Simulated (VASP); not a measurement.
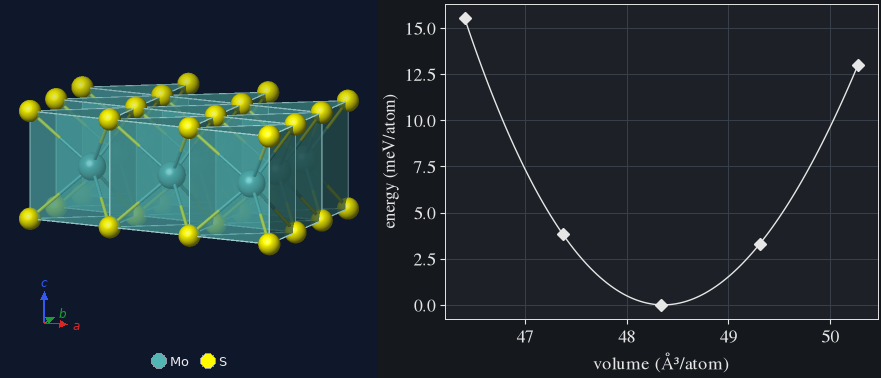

The plot gives the computed energy against volume for MoS₂, space group P-6m2 (No. 187). The slab (repeated in the plane, vacuum cut away) is drawn beside the plot.

The given structure:
```
Mo S
1.0
     3.14899    0.00000    0.00000
    -1.57450    2.72711    0.00000
     0.00000    0.00000   16.88781
Mo S
1 2
Direct
  0.00000 0.00000 0.00000
  0.33333 0.66667 0.90844
  0.33333 0.66667 0.09156
```

Calculation (VASP 6.6.1): plane-wave DFT, no spin polarisation; energies at scaled volumes of the given cell, shape and fractions fixed, counted from the fit's minimum, third-order Birch-Murnaghan fit. Level: HSE06.

k mesh 6×6×1; occupations Gaussian; smearing width 0.02 eV; potentials VASP PAW PBE potentials, recommended; wave cutoff 520 eV.

This calculation gives: equilibrium volume 48.36 Å³/atom and bulk modulus 58.7 GPa.

Now Mo is replaced by W on all its sites, which gives WS₂ in the same structure. Predict the effect.

The equilibrium volume rises from 48.36 to 48.66 Å³/atom (+0.6 %) and the bulk modulus rises from 58.7 to 63.5 GPa (+8.2 %).

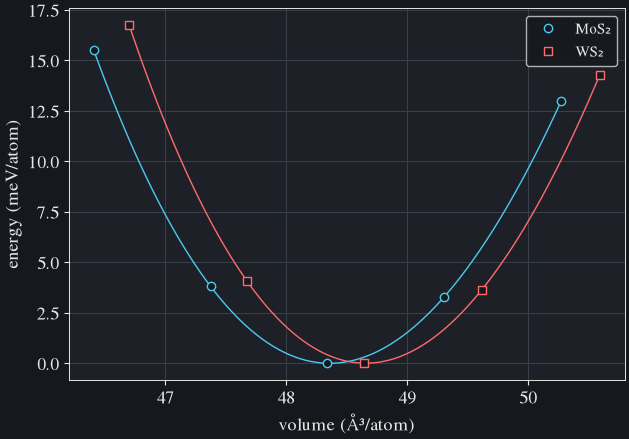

The two results together.

For both, limits of the calculation: the atomic fractions, and in a volume scan the shape, are frozen while scaling, which makes layered, chain and framework solids too stiff.

V0 and the bulk modulus come from third-order Birch–Murnaghan fits.

Timing: 12 timed runs behind this (HSE06 equation of state; inputs of 3 atoms) took 1.9 to 18 min of wall time each (median 3.5 min), on 4 MPI ranks of Intel Xeon Platinum 8488C (Sapphire Rapids). Launch command: `mpirun -np 4 vasp_std > vasp.out`. The hosts were shared with other jobs.
